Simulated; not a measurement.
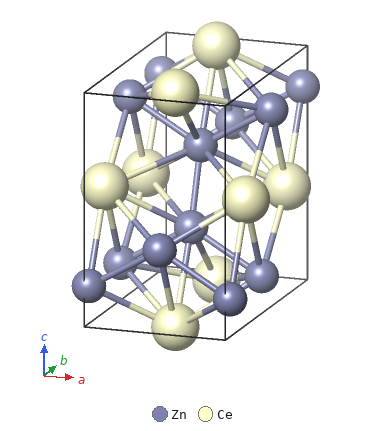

Figure: ball-and-stick view slightly off an axis. The box is the conventional unit cell; atoms on or close to its faces, edges and corners are drawn wherever they repeat.

Unit-cell dimensions: a = 4.66 Å, b = 7.59 Å, c = 7.55 Å, α = 90.00°, β = 90.00°, γ = 90.00°.

> What is the chemical formula?

CeZn2. The cell holds 4 Ce, 8 Zn, counting shared atoms by their share.

> Lattice type?

Body-centred orthorhombic.

> Identify the space group.

Imma (No. 74), with Zn on 8h and Ce on 4e.

The model is a structure as deposited in the Crystallography Open Database, scaled to 101.6 % of the listed volume; its atoms and cell weren't optimised. The program was used for an electronic-structure calculation on it.

The run behind this (6 atoms in its input) needed 2.3 min of wall time on 2 threads (processor not recorded). The program was a development build.
